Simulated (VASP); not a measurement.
## Single-point calculation, with input and output: MoS2

The run: single-point calculation of MoS2 (P-6m2, 3 atoms in the cell). Method and program: DFT, plane waves, PAW, settings varied from a PBE run (VASP 6.6.1).

The structure derives from a Materials Project entry. The geometry comes from this level: r2scan-rvv10 (a point of a series of strains).

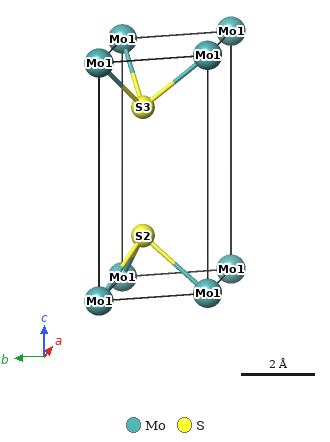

**Figure 1.** The structure (ball-and-stick view of the cell of the calculation, seen at an oblique angle; atoms are numbered from 1 in the order of the input). Near neighbours in the crystal (not all of them lie inside the picture): Mo has 6 S at 2.40 Å; S has 3 Mo at 2.40 Å.

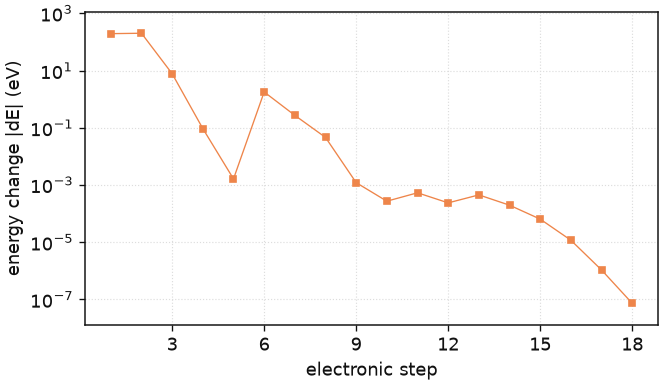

**Figure 2.** Convergence of the self-consistent field: energy change |dE| against the electronic step. It takes 18 electronic steps. The density is held fixed in the first few steps, and dE rises again when its update begins.

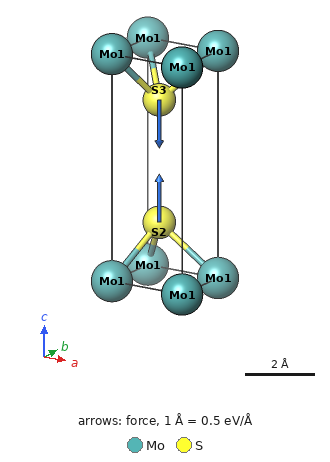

**Figure 3.** Forces on the atoms as blue arrows (ball-and-stick view of the cell of the calculation, seen slightly off an axis; atoms are numbered from 1 in the order of the input). The largest act on S2, S3 (0.73 eV/Å). The geometry is not a stationary point of this energy.

The input that produced these results follows, with the program's output.

## INCAR
```
ENCUT = 520.000000
SIGMA = 0.020000
EDIFF = 1.00e-07
GGA = PE
PREC = Accurate
IBRION = -1
ISIF = 2
ISMEAR = -1
NBANDS = 20
NSW = 0
LASPH = .TRUE.
LCHARG = .FALSE.
LWAVE = .FALSE.
LREAL = .FALSE.
LDAU = .TRUE.
LDAUTYPE = 2
LDAUL = 2 -1
LDAUU = 8.0 0
LDAUJ = 0 0
LMAXMIX = 4
NELM = 68
```

## KPOINTS
```
KPOINTS created by Atomic Simulation Environment
0
Gamma
12 12 4
0 0 0
```

## POSCAR
```
Mo S
 1.0000000000000000
     3.1709589632062558    0.0000000000000000    0.0000000000000000
    -1.5854794816031279    2.7461310164945827    0.0000000000000000
     0.0000000000000000    0.0000000000000000    6.7609815495000003
 Mo  S
   1   2
Cartesian
  0.0000000000000000 -0.0000000000000001  0.0000000000000000
 -0.0000000000000001  1.8307540109963885  1.5556130467440670
 -0.0000000000000001  1.8307540109963885  5.2053685027559347
```

Launched with:
```bash
mpirun -np 1 vasp_std
```

## OSZICAR
```
N       E                     dE             d eps       ncg     rms          rms(c)
DAV:   1     0.194650179740E+03    0.19465E+03   -0.13238E+04  2304   0.121E+03
DAV:   2    -0.659075658802E+01   -0.20124E+03   -0.19565E+03  2756   0.313E+02
DAV:   3    -0.143107358265E+02   -0.77200E+01   -0.76478E+01  2860   0.576E+01
DAV:   4    -0.144038694278E+02   -0.93134E-01   -0.93085E-01  2808   0.667E+00
DAV:   5    -0.144054871823E+02   -0.16178E-02   -0.16177E-02  2940   0.845E-01    0.235E+01
DAV:   6    -0.126280101824E+02    0.17775E+01   -0.13271E+01  2496   0.231E+01    0.917E+00
DAV:   7    -0.123579664853E+02    0.27004E+00   -0.26007E+00  2392   0.102E+01    0.491E+00
DAV:   8    -0.123123135408E+02    0.45653E-01   -0.33155E-01  2668   0.356E+00    0.173E+00
DAV:   9    -0.123135080510E+02   -0.11945E-02   -0.18101E-02  2692   0.890E-01    0.425E-01
DAV:  10    -0.123137767512E+02   -0.26870E-03   -0.81485E-03  2604   0.609E-01    0.183E-01
DAV:  11    -0.123143049864E+02   -0.52824E-03   -0.18660E-03  2688   0.229E-01    0.117E-01
DAV:  12    -0.123145395805E+02   -0.23459E-03   -0.42219E-04  2920   0.854E-02    0.600E-02
DAV:  13    -0.123149854567E+02   -0.44588E-03   -0.21527E-03  2588   0.173E-01    0.706E-02
DAV:  14    -0.123151800039E+02   -0.19455E-03   -0.12904E-03  2680   0.139E-01    0.373E-02
DAV:  15    -0.123152433489E+02   -0.63345E-04   -0.99479E-04  2720   0.114E-01    0.282E-02
DAV:  16    -0.123152549266E+02   -0.11578E-04   -0.22671E-04  2692   0.571E-02    0.147E-02
DAV:  17    -0.123152559802E+02   -0.10536E-05   -0.13977E-05  2648   0.148E-02    0.708E-03
DAV:  18    -0.123152559084E+02    0.71864E-07   -0.21029E-07  2520   0.261E-03
   1 F= -.12315256E+02 E0= -.12315256E+02  d E =-.197839E-11
```

## Parts of OUTCAR
```
k-points           NKPTS =     57   k-points in BZ     NKDIM =     57   number of bands    NBANDS=     20

   NELECT =      26.0000    total number of electrons

   dimension x,y,z NGX =    24 NGY =   24 NGZ =   50
   dimension x,y,z NGXF=    48 NGYF=   48 NGZF=  100

  energy-cutoff  :      520.00
  volume of cell :       58.87
      direct lattice vectors                 reciprocal lattice vectors
     3.170958963  0.000000000  0.000000000     0.315362012  0.182074343  0.000000000
    -1.585479482  2.746131016  0.000000000     0.000000000  0.364148686  0.000000000
     0.000000000  0.000000000  6.760981550     0.000000000  0.000000000  0.147907518

 k-points in reciprocal lattice and weights: KPOINTS created by Atomic Simulation Env
   0.00000000  0.00000000  0.00000000       0.002
   0.08333333  0.00000000  0.00000000       0.010
   0.16666667  0.00000000  0.00000000       0.010
   0.25000000  0.00000000  0.00000000       0.010
   0.33333333  0.00000000  0.00000000       0.010
   0.41666667  0.00000000  0.00000000       0.010
   0.50000000  0.00000000  0.00000000       0.005
   0.08333333  0.08333333  0.00000000       0.010
   0.16666667  0.08333333  0.00000000       0.021
   0.25000000  0.08333333  0.00000000       0.021
   0.33333333  0.08333333  0.00000000       0.021
   0.41666667  0.08333333  0.00000000       0.021
   0.16666667  0.16666667  0.00000000       0.010
   0.25000000  0.16666667  0.00000000       0.021
   0.33333333  0.16666667  0.00000000       0.021
   0.41666667  0.16666667  0.00000000       0.010
   0.25000000  0.25000000  0.00000000       0.010
   0.33333333  0.25000000  0.00000000       0.021
   0.33333333  0.33333333  0.00000000       0.003
   0.00000000  0.00000000  0.25000000       0.003
   0.08333333  0.00000000  0.25000000       0.021
   0.16666667  0.00000000  0.25000000       0.021
   0.25000000  0.00000000  0.25000000       0.021
   0.33333333  0.00000000  0.25000000       0.021
   0.41666667  0.00000000  0.25000000       0.021
   0.50000000  0.00000000  0.25000000       0.010
   0.08333333  0.08333333  0.25000000       0.021
   0.16666667  0.08333333  0.25000000       0.042
   0.25000000  0.08333333  0.25000000       0.042
   0.33333333  0.08333333  0.25000000       0.042
   0.41666667  0.08333333  0.25000000       0.042
   0.16666667  0.16666667  0.25000000       0.021
   0.25000000  0.16666667  0.25000000       0.042
   0.33333333  0.16666667  0.25000000       0.042
   0.41666667  0.16666667  0.25000000       0.021
   0.25000000  0.25000000  0.25000000       0.021
   0.33333333  0.25000000  0.25000000       0.042
   0.33333333  0.33333333  0.25000000       0.007
   0.00000000  0.00000000  0.50000000       0.002
   0.08333333  0.00000000  0.50000000       0.010
   0.16666667  0.00000000  0.50000000       0.010
   0.25000000  0.00000000  0.50000000       0.010
   0.33333333  0.00000000  0.50000000       0.010
   0.41666667  0.00000000  0.50000000       0.010
   0.50000000  0.00000000  0.50000000       0.005
   0.08333333  0.08333333  0.50000000       0.010
   0.16666667  0.08333333  0.50000000       0.021
   0.25000000  0.08333333  0.50000000       0.021
   0.33333333  0.08333333  0.50000000       0.021
   0.41666667  0.08333333  0.50000000       0.021
   0.16666667  0.16666667  0.50000000       0.010
   0.25000000  0.16666667  0.50000000       0.021
   0.33333333  0.16666667  0.50000000       0.021
   0.41666667  0.16666667  0.50000000       0.010
   0.25000000  0.25000000  0.50000000       0.010
   0.33333333  0.25000000  0.50000000       0.021
   0.33333333  0.33333333  0.50000000       0.003

 E-fermi :   6.5338

 k-point     1 :       0.0000    0.0000    0.0000
  band No.  band energies     occupation
      1     -55.8681      2.00000
      2     -29.9076      2.00000
      3     -29.8096      2.00000
      4     -29.8096      2.00000
      5      -8.4479      2.00000
      6      -6.9509      2.00000
      7      -0.2411      2.00000
      8       3.3149      2.00000
      9       3.3149      2.00000
     10       4.5337      2.00000
     11       4.5337      2.00000
     12       4.6775      2.00000
     13       5.3286      2.00000
     14       8.7854      0.00000
     15       8.7854      0.00000
     16       8.9158      0.00000
     17       8.9158      0.00000
     18      11.6947      0.00000
     19      13.6168      0.00000
     20      15.0146      0.00000

 k-point     2 :       0.0833    0.0000    0.0000
  band No.  band energies     occupation
      1     -55.8656      2.00000
      2     -29.9026      2.00000
      3     -29.8353      2.00000
      4     -29.8155      2.00000
      5      -8.3419      2.00000
      6      -6.9064      2.00000
      7      -0.1184      2.00000
      8       3.0555      2.00000
      9       3.4159      2.00000
     10       3.9444      2.00000
     11       4.3642      2.00000
     12       5.0624      2.00000
     13       5.3167      2.00000
     14       8.5820      0.00000
     15       8.7049      0.00000
     16       8.8006      0.00000
     17       8.9799      0.00000
     18      12.1861      0.00000
     19      13.7691      0.00000
     20      15.4930      0.00000

 k-point     3 :       0.1667    0.0000    0.0000
  band No.  band energies     occupation
      1     -55.8585      2.00000
      2     -29.9049      2.00000
      3     -29.8891      2.00000
      4     -29.8314      2.00000
      5      -8.0400      2.00000
      6      -6.7795      2.00000
      7       0.2072      2.00000
      8       2.4445      2.00000
      9       3.2137      2.00000
     10       3.6954      2.00000
     11       3.9676      2.00000
     12       5.1141      2.00000
     13       5.2075      2.00000
     14       8.0101      0.00000
     15       8.5397      0.00000
     16       8.7822      0.00000
     17       9.4266      0.00000
     18      13.0813      0.00000
     19      14.2825      0.00000
     20      15.5991      0.00000

 k-point     4 :       0.2500    0.0000    0.0000
  band No.  band energies     occupation
      1     -55.8489      2.00000
      2     -29.9989      2.00000
      3     -29.8705      2.00000
      4     -29.8532      2.00000
      5      -7.5912      2.00000
      6      -6.5922      2.00000
      7       0.5477      2.00000
      8       1.8190      2.00000
      9       2.4592      2.00000
     10       3.5267      2.00000
     11       4.0805      2.00000
     12       4.8533      2.00000
     13       4.9087      2.00000
     14       7.7608      0.00000
     15       8.3003      0.00000
     16       9.2103      0.00000
     17       9.8917      0.00000
     18      13.3423      0.00000
     19      14.5705      0.00000
     20      15.2457      0.00000

 k-point     5 :       0.3333    0.0000    0.0000
  band No.  band energies     occupation
      1     -55.8393      2.00000
      2     -30.0915      2.00000
      3     -29.8749      2.00000
      4     -29.8518      2.00000
      5      -7.0842      2.00000
      6      -6.3847      2.00000
      7       0.4478      2.00000
      8       1.5887      2.00000
      9       1.7651      2.00000
     10       3.1576      2.00000
     11       4.4539      2.00000
     12       4.5733      2.00000
     13       4.6700      2.00000
     14       7.9188      0.00000
     15       8.2086      0.00000
     16       9.7199      0.00000
     17      10.2338      0.00000
     18      13.0767      0.00000
     19      13.5080      0.00000
     20      14.4620      0.00000

 [... the levels of 51 k-points are left out ...]

 k-point    57 :       0.3333    0.3333    0.5000
  band No.  band energies     occupation
      1     -55.8247      2.00000
      2     -30.0901      2.00000
      3     -30.0490      2.00000
      4     -29.8239      2.00000
      5      -6.1382      2.00000
      6      -6.0632      2.00000
      7       0.4704      2.00000
      8       1.1343      2.00000
      9       1.6542      2.00000
     10       2.4593      2.00000
     11       2.7962      2.00000
     12       3.4592      2.00000
     13       5.9824      2.00000
     14       7.2621      0.00000
     15       8.8908      0.00000
     16       9.7889      0.00000
     17      10.8487      0.00000
     18      13.5144      0.00000
     19      14.2208      0.00000
     20      14.6011      0.00000

  Total        2.4859209      2.4859209      2.9864987      0.0000000      0.0000000      0.0000000
  in kB       67.6513193     67.6513193     81.2739349      0.0000000      0.0000000      0.0000000
  external PRESSURE =      72.1921912 kB  Pullay stress =       0.0000000 kB

 POSITION                                       TOTAL-FORCE (eV/Angst)
 -----------------------------------------------------------------------------------
      0.00000      0.00000      0.00000        -0.000000     -0.000000     -0.000000
      0.00000      1.83075      1.55561         0.000000      0.000000      0.731568
      0.00000      1.83075      5.20537         0.000000      0.000000     -0.731568
 -----------------------------------------------------------------------------------
    total drift:                               -0.000000      0.000000     -0.000000

  FREE ENERGIE OF THE ION-ELECTRON SYSTEM (eV)
  ---------------------------------------------------
  free  energy   TOTEN  =       -12.3152559084 eV

  energy  without entropy=      -12.3152559084  energy(sigma->0) =      -12.31525591
```

## Results in brief

- outcome: converged
- space group (tolerance 0.01 Å): P-6m2 (187)
- electrons treated: 26
- free energy: −12.3153 eV
- Fermi energy: 6.534 eV
- band gap: 1.13 eV
- pressure: 7.22 GPa
- largest force (length of the vector): 0.732 eV/Å
- hardware: 1 CPU thread, shared host
- wall time: 60 s
- peak memory: 0.21 GiB

Settings noted for this run: LDAU = .TRUE.; LDAUTYPE = 2; LDAUL = 2 -1; LDAUU = 8.0 0; LDAUJ = 0 0; LMAXMIX = 4; NELM = 68. The cell is under a pressure of 7.2 GPa at this level, so it is not at its volume of zero pressure.

Hardware used: one MPI rank of Intel Xeon Platinum 8488C. The machine was shared with other jobs.
